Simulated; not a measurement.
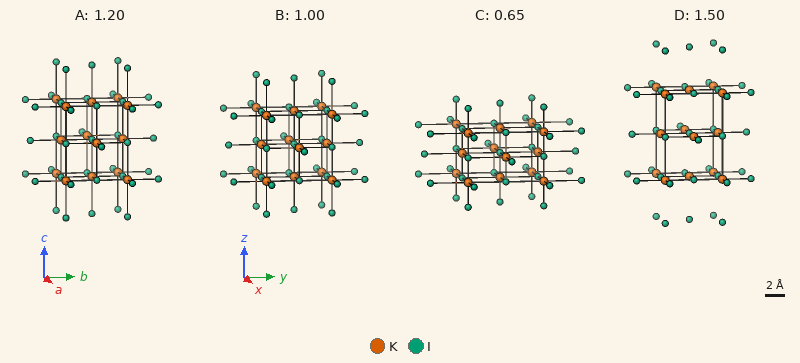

A scan of crystalline KI (Fm-3m): the ratio of the cell's length along z to its lengths across, counted as 1 for the reference, is changed at fixed volume (a tetragonal or Bain path), with the atoms kept at their fractional coordinates. x, y and z are the Cartesian axes of the input. A ball-and-stick model of the conventional cell (4 times the calculation's cell), seen along the a axis, with a slight tilt. Lengths and directions refer to the drawn axes.

The calculation used DFT LDA, scalar-relativistic, plane waves, PAW. (plane-wave cutoff 420 eV; k-point mesh 6 × 6 × 6; occupations gaussian; smearing width 0.05 eV; no spin polarisation). Energies (free energies at the smearing named) are counted from the cell as listed in its source, which wasn't relaxed.

### Order these geometries by energy, lowest first.

Lowest first: B (the relative ratio 1.00, 0 meV/atom), A (the relative ratio 1.20, 51 meV/atom), D (the relative ratio 1.50, 249 meV/atom), C (the relative ratio 0.65, 903 meV/atom). Over the whole scan: the lowest computed point lies at the relative ratio 1.00 (0 meV/atom). At the ends of the scan the energy is 903 meV/atom (0.65) and 249 meV/atom (1.50). The unrelaxed reference is under a pressure of −1.2 GPa. The distortion takes the space group from Fm-3m to I4/mmm. At the relative ratio 1.50 the cell of the drawing goes a 7.049 → 6.158 Å, b 7.049 → 6.158 Å, c 7.049 → 9.237 Å.

Cost: 13 of the runs behind this (LDA single point; inputs of 2 atoms) took 3.1 to 5.4 s of wall time each (median 5 s), on one thread (processor not recorded). Launch command: `dft run input.yaml --threads 1 --pin off --max-ram 1228MiB --backend cpu --events-out ev --progress --plain --runs-dir out`. The program was a development build.
